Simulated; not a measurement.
**Two runs on HfSi₁₅**

System: HfSi₁₅ (defect cell, 16 atoms in the cell, total charge −1).
Method of the first run: DFT PBE, scalar-relativistic, plane waves, PAW, spin-polarised.

The structure derives from a Materials Project entry. Text and figures count atoms from 1; the logs count them from 0 in places.

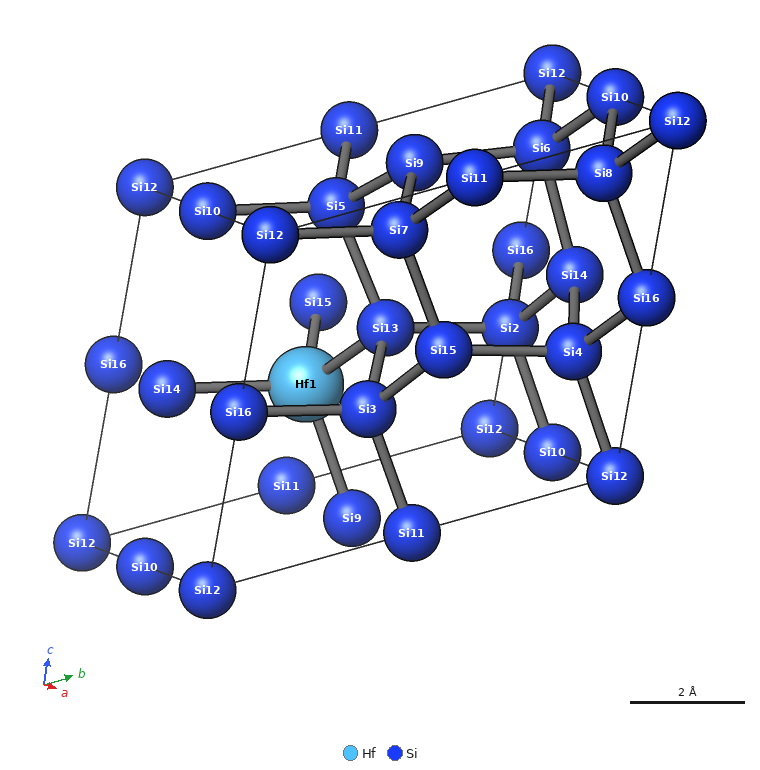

The starting structure (ball-and-stick view of the cell of the calculation, seen slightly off an axis; atoms are numbered from 1 in the order of the input). An atom can appear more than once, as a periodic image.

**The input, the first run**
```yaml
crystal:
  lattice:
    - [0.0, 5.4700936587, -5.4700936587]
    - [5.4700936587, 5.4700936587, 0.0]
    - [5.4700936587, 0.0, -5.4700936587]
  atoms:
    - { symbol: Hf, position: [0.375, 0.375, 0.375], spin: 0.2 }
    - { symbol: Si, position: [0.372833788, 0.877166212, 0.372833788] }
    - { symbol: Si, position: [0.877166212, 0.372833788, 0.372833788] }
    - { symbol: Si, position: [0.877166212, 0.877166212, 0.372833788] }
    - { symbol: Si, position: [0.372833788, 0.372833788, 0.877166212] }
    - { symbol: Si, position: [0.372833788, 0.877166212, 0.877166212] }
    - { symbol: Si, position: [0.877166212, 0.372833788, 0.877166212] }
    - { symbol: Si, position: [0.875, 0.875, 0.875] }
    - { symbol: Si, position: [0.5089426083, 0.5089426083, -0.0268278248], spin: 0.2 }
    - { symbol: Si, position: [0.5012312556, -0.0004104185, -0.0004104185] }
    - { symbol: Si, position: [0.9995895815, 0.5012312556, -0.0004104185] }
    - { symbol: Si, position: [0.9995895815, -0.0004104185, -0.0004104185] }
    - { symbol: Si, position: [0.5089426083, 0.5089426083, 0.5089426083], spin: 0.2 }
    - { symbol: Si, position: [0.5089426083, -0.0268278248, 0.5089426083], spin: 0.2 }
    - { symbol: Si, position: [0.9731721752, 0.5089426083, 0.5089426083], spin: 0.2 }
    - { symbol: Si, position: [0.9995895815, -0.0004104185, 0.5012312556] }
  host:
    lattice:
      - [0.0, 2.7350468294, 2.7350468294]
      - [2.7350468294, 0.0, 2.7350468294]
      - [2.7350468294, 2.7350468294, 0.0]
    atoms:
      - { symbol: Si, position: [0.25, 0.25, 0.25] }
      - { symbol: Si, position: [0.0, 0.0, 0.0] }
total_charge: -1
basis:
  ecutwfc: 420
  xc_grid: 2
kpoints:
  mp_grid: { grid: [2, 2, 2], shift: [0.0, 0.0, 0.0] }
hamiltonian:
  xc: pbe
scf:
  occupations: { method: gaussian, width: 0.01 }
output:
  forces: true
  stress: false
  eigenvalues: true
  populations: true
  charged_corrections:
    defect_position: [0.375, 0.375, 0.375]
    epsilon: [[12.9823, 0.0, 0.0], [0.0, 12.9823, 0.0], [0.0, 0.0, 12.9823]]
  write_density: true
  write_potential: true
  elf: true
  volumetric_format: npy
magnetization:
  spin_polarized: true
relax:
  adjacent_minimum: "off"
  f_tol: 0.025
  max_steps: 45
```

Launched with:
```bash
dft run input.yaml --threads 4 --pin off --max-ram 10240MiB --backend cpu --events-out ev --progress --plain --runs-dir out
```

Hardware: 4 threads of Arm Neoverse V1, 24 GiB of memory available, shared host.

**Output, shortened to warnings, some set-up lines, iterations and results (the first run)**
```
Basis set: ecut = 420 eV, 6375 PW (Γ), exchange–correlation on 108×108×108 points (8 copies of the dense FFT grid, shifted against one another)
Symmetry: 24 space group operations
k-points: 3 of 8
Initial density: superposition of atomic densities (chi_scale 0.1, normalization cell, long waves kept (reshape's long-wave potential 0.04 eV rms))
[...]
SCF iter   1: F=—  HF=-25238.300941 eV  |F-HF|=—  |Δ(HF+E_count)|=         —  Δρ=2.35e-2 (↑2.29e-2 ↓2.35e-2)  dr2=6.48e0  dr2_m=1.30e-2  M=0.250 μB ∫|m|=0.278 μB  β_m=0.30  …
SCF iter   2: F=—  HF=-25242.486245 eV  |F-HF|=—  |Δ(HF+E_count)|=    4.19e0  Δρ=1.82e-2 (↑1.75e-2 ↓1.82e-2)  dr2=4.13e0  dr2_m=7.13e-3  M=0.250 μB ∫|m|=0.268 μB  β_m=0.65  …
SCF iter   3: F=—  HF=-25247.335124 eV  |F-HF|=—  |Δ(HF+E_count)|=    4.85e0  Δρ=2.55e-3 (↑2.52e-3 ↓2.55e-3)  dr2=1.65e-1  dr2_m=9.27e-5  M=0.250 μB ∫|m|=0.258 μB  β_m=0.60  …
SCF iter   4: F=—  HF=-25247.249624 eV  |F-HF|=—  |Δ(HF+E_count)|=         —  Δρ=1.98e-3 (↑1.98e-3 ↓1.91e-3)  dr2=5.56e-2  dr2_m=6.78e-5  M=0.250 μB ∫|m|=0.260 μB  β_m=0.60  …
SCF iter   5: F=—  HF=-25247.320602 eV  |F-HF|=—  |Δ(HF+E_count)|=   7.10e-2  Δρ=8.92e-4 (↑8.78e-4 ↓8.92e-4)  dr2=1.40e-2  dr2_m=1.10e-5  M=0.250 μB ∫|m|=0.259 μB  β_m=0.56  …
[... 19 lines ...]
SCF iter   4: F=—  HF=-25247.347394 eV  |F-HF|=—  |Δ(HF+E_count)|=   5.75e-7  Δρ=6.67e-6 (↑6.67e-6 ↓6.63e-6)  dr2=6.32e-7  dr2_m=5.69e-11  M=0.250 μB ∫|m|=0.259 μB  β_m=0.66  …
SCF iter   5: F=—  HF=-25247.347394 eV  |F-HF|=—  |Δ(HF+E_count)|=   8.56e-8  Δρ=1.38e-6 (↑1.38e-6 ↓1.33e-6)  dr2=4.68e-8  dr2_m=4.79e-11  M=0.250 μB ∫|m|=0.259 μB  β_m=0.75  …
SCF iter   6: F=-25247.347395 eV  HF=-25247.347395 eV  |F-HF|=1.59e-8  |Δ(HF+E_count)|=   2.08e-7  Δρ=7.98e-7 (↑7.98e-7 ↓7.55e-7)  dr2=2.57e-8  dr2_m=2.18e-11  M=0.250 μB …
SCF 3 converged in 6 iterations: F = -25247.347395 eV  dr2 = 2.57e-8
relax step   3: F+E_penalty+E_count = -25247.34739455 eV  Δ(F+E_penalty+E_count) = -4.703e-4 eV  max|allowed force component| = 1.420e-3 eV/Å  Δτ_max = 0.0038 Å  (6 SCF …
SCF converged after 6 iterations
Magnetization: 0.2500 μB (43.6250 up, 43.3750 down)
Absolute magnetization: 0.2588 μB (∫|ρ↑−ρ↓|, with the PAW one-centre terms)
Spin contamination: 0.0001 ħ² per cell (⟨S²⟩ above its minimum at these occupations)
Per-site moments (μB) at R_I (Å): [(0.0021766427031375962, 1.04399334619386), (0.004554413868177897, 0.9623438067462052), (0.004554413868177914, 0.9623438067462052), (0.004554413868177974, 0.9623438067462056), (0.0045544138681780245, 0.9623438067462052), (0.0045544138681778345, 0.9623438067462056), …
Free energy (F): -25247.347395 eV
Harris-Foulkes:  -25247.347395 eV  (|F-HF|=1.59e-8)
Internal energy: -25247.346430 eV  (E = F + TS)
E sigma→0 (E₀):  -25247.346912 eV
Entropy (-TS):   -0.000964 eV (-0.060 meV/atom)
Fermi energy:    7.821907 eV
--- Per-component energies (eV) ---
  E_band       = -163.624539
  E_kinetic    = 1050.579813
  E_local      = -9348.451218  (includes V_loc(G=0)·N_el)
  E_nonlocal   = -849.158115
  E_hartree    = 4291.748152
  E_xc         = -1139.001101
  E_vxc        = -981.689273  (∫ρ·V_xc dr)
  E_paw        = -14621.823746  (= ΣΔE_a)
  E_vpaw       = 1381.611111  (= ΣTr[D̂ρ^β])
  E_aug_tail   = 0.000090  (compensation charges beyond the density's cutoff)
  E_ewald      = -4631.240305
  E_smearing   = -0.000964  (= −TS)
  E_closure    = -0.000000  (closes the sum)
  E_deformation_potential = -13.393188  (in the stress; not in F)
  Σ components = -25247.347395   (vs F -25247.347395, Δ=0.00e0)
--- Forces (eV/Å), atoms counted from 1 ---
  atom   1  Hf     0.00000000     0.00000000     0.00000000
  atom   2  Si     0.00000000     0.00000000     0.00142013
  atom   3  Si    -0.00142013    -0.00000000     0.00000000
  atom   4  Si     0.00000000     0.00142013    -0.00000000
  atom   5  Si     0.00000000    -0.00142013    -0.00000000
  atom   6  Si     0.00142013     0.00000000     0.00000000
  atom   7  Si     0.00000000     0.00000000    -0.00142013
  atom   8  Si     0.00000000     0.00000000    -0.00000000
  atom   9  Si     0.00056184    -0.00056184    -0.00056184
  atom  10  Si    -0.00028823     0.00028823    -0.00028823
  atom  11  Si     0.00028823     0.00028823     0.00028823
  atom  12  Si    -0.00028823    -0.00028823     0.00028823
[...]
```

For the second run the input was changed thus:
```diff
-total_charge: -1
+total_charge: 1
```

What does this change do to the results?

The total energies belong to different systems, so their difference says nothing on which is more stable or more accurate. The net moment of the cell goes from 0.25 to 0.50 μB. A charged cell is computed with a uniform neutralising background, so its energy and pressure depend on the cell and aren't those of a real crystal. The SCF takes 26 iterations over all geometry steps against 23.

**Output, shortened to warnings, some set-up lines, iterations and results (the second run)**
```
Basis set: ecut = 420 eV, 6375 PW (Γ), exchange–correlation on 108×108×108 points (8 copies of the dense FFT grid, shifted against one another)
Symmetry: 24 space group operations
k-points: 3 of 8
Initial density: superposition of atomic densities (chi_scale 0.1, normalization cell, long waves kept (reshape's long-wave potential 0.04 eV rms))
[...]
SCF iter   1: F=—  HF=-25258.946475 eV  |F-HF|=—  |Δ(HF+E_count)|=         —  Δρ=3.42e-2 (↑3.42e-2 ↓3.27e-2)  dr2=4.04e1  dr2_m=7.15e-3  M=0.750 μB ∫|m|=0.757 μB  β_m=0.30  …
SCF iter   2: F=—  HF=-25259.234349 eV  |F-HF|=—  |Δ(HF+E_count)|=   2.88e-1  Δρ=2.03e-2 (↑2.03e-2 ↓1.97e-2)  dr2=1.10e1  dr2_m=4.14e-3  M=0.749 μB ∫|m|=0.752 μB  β_m=0.45  …
SCF iter   3: F=—  HF=-25260.764020 eV  |F-HF|=—  |Δ(HF+E_count)|=    1.53e0  Δρ=9.14e-3 (↑8.74e-3 ↓9.14e-3)  dr2=1.24e0  dr2_m=1.60e-3  M=0.500 μB ∫|m|=0.518 μB  β_m=0.52  …
SCF iter   4: F=—  HF=-25261.529031 eV  |F-HF|=—  |Δ(HF+E_count)|=   7.65e-1  Δρ=4.58e-3 (↑4.56e-3 ↓4.58e-3)  dr2=4.60e-1  dr2_m=4.70e-4  M=0.500 μB ∫|m|=0.519 μB  β_m=0.70  …
SCF iter   5: F=—  HF=-25261.696559 eV  |F-HF|=—  |Δ(HF+E_count)|=   1.68e-1  Δρ=9.12e-4 (↑9.12e-4 ↓8.55e-4)  dr2=1.47e-2  dr2_m=1.06e-4  M=0.500 μB ∫|m|=0.520 μB  β_m=0.75  …
[... 24 lines ...]
relax step   3: F+E_penalty+E_count = -25261.81188380 eV  Δ(F+E_penalty+E_count) = -1.200e-2 eV  max|allowed force component| = 9.329e-3 eV/Å  Δτ_max = 0.0226 Å  (7 SCF …
SCF iter   1: F=—  HF=-25261.811884 eV  |F-HF|=—  |Δ(HF+E_count)|=         —  Δρ=1.06e-6 (↑1.02e-6 ↓1.06e-6)  dr2=2.61e-8  dr2_m=1.82e-11  M=0.500 μB ∫|m|=0.520 μB  β_m=0.65  …
SCF iter   2: F=-25261.811884 eV  HF=-25261.811884 eV  |F-HF|=1.99e-8  |Δ(HF+E_count)|=   1.63e-8  Δρ=9.57e-7 (↑9.57e-7 ↓9.35e-7)  dr2=2.62e-8  dr2_m=1.03e-11  M=0.500 μB …
SCF 4 converged in 2 iterations: F = -25261.811884 eV  dr2 = 2.62e-8
relax step   4: F+E_penalty+E_count = -25261.81188380 eV  Δ(F+E_penalty+E_count) = -3.482e-9 eV  max|allowed force component| = 9.333e-3 eV/Å  Δτ_max = 0.0000 Å  (2 SCF …
SCF converged after 2 iterations
Magnetization: 0.5000 μB (42.7500 up, 42.2500 down)
Absolute magnetization: 0.5213 μB (∫|ρ↑−ρ↓|, with the PAW one-centre terms)
Spin contamination: 0.0015 ħ² per cell (⟨S²⟩ above its minimum at these occupations)
Per-site moments (μB) at R_I (Å): [(0.0847996307221869, 1.0670056723127153), (0.0036938030439866293, 0.9651465177287631), (0.003693803043986686, 0.9651465177287631), (0.0036938030439865872, 0.9651465177287629), (0.003693803043986796, 0.9651465177287631), (0.003693803043986688, 0.9651465177287631), …
Free energy (F): -25261.811884 eV
Harris-Foulkes:  -25261.811884 eV  (|F-HF|=1.99e-8)
Internal energy: -25261.809956 eV  (E = F + TS)
E sigma→0 (E₀):  -25261.810920 eV
Entropy (-TS):   -0.001928 eV (-0.121 meV/atom)
Fermi energy:    6.965823 eV
--- Per-component energies (eV) ---
  E_band       = -188.910486
  E_kinetic    = 1022.022379
  E_local      = -9264.234634  (includes V_loc(G=0)·N_el)
  E_nonlocal   = -856.775871
  E_hartree    = 4240.153401
  E_xc         = -1118.602869
  E_vxc        = -955.192441  (∫ρ·V_xc dr)
  E_paw        = -14619.401651  (= ΣΔE_a)
  E_vpaw       = 1384.979719  (= ΣTr[D̂ρ^β])
  E_aug_tail   = 0.000088  (compensation charges beyond the density's cutoff)
  E_ewald      = -4664.970798
  E_smearing   = -0.001928  (= −TS)
  E_closure    = 0.000000  (closes the sum)
  E_deformation_potential = 13.393188  (in the stress; not in F)
  Σ components = -25261.811884   (vs F -25261.811884, Δ=0.00e0)
--- Forces (eV/Å), atoms counted from 1 ---
  atom   1  Hf     0.00000000     0.00000000    -0.00000000
  atom   2  Si     0.00000000     0.00000000    -0.00586315
  atom   3  Si     0.00586315     0.00000000     0.00000000
  atom   4  Si     0.00000000    -0.00586315     0.00000000
  atom   5  Si     0.00000000     0.00586315    -0.00000000
  atom   6  Si    -0.00586315     0.00000000     0.00000000
  atom   7  Si     0.00000000     0.00000000     0.00586315
  atom   8  Si     0.00000000     0.00000000     0.00000000
  atom   9  Si    -0.00933292     0.00933292     0.00933292
  atom  10  Si     0.00851481    -0.00851481     0.00851481
  atom  11  Si    -0.00851481    -0.00851481    -0.00851481
  atom  12  Si     0.00851481     0.00851481    -0.00851481
[...]
```

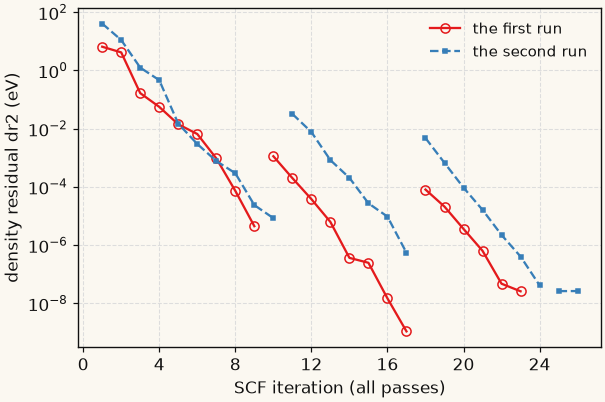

Convergence of the two runs: density residual dr2 against the SCF iteration. A break in a curve parts two SCF passes. The first run takes 23 iterations in all, and the second run takes 26.

**The two runs side by side**

| quantity | the first run | the second run |
| --- | --- | --- |
| outcome | converged | converged |
| free energy per atom (eV) | −1577.9592 | −1578.8632 |
| gap on the mesh (eV) | 0.00 | 0.00 |
| net moment of the cell (μB) | 0.25 | 0.50 |
| absolute moment of the cell (μB) | 0.26 | 0.52 |
| largest force (eV/Å) | 0.001 | 0.016 |
| SCF iterations | 23 | 26 |
| irreducible k-points | 3 | 3 |
| wall time (shared host) | 9.5 s | 11 s |

For both runs: The cell is charged and computed with a neutralising background, so its energy and pressure depend on the cell and aren't those of a real crystal. Spin–orbit coupling is left out, which matters for Hf. The k-point mesh may be coarse for a cell of this size, so the results may not be converged.
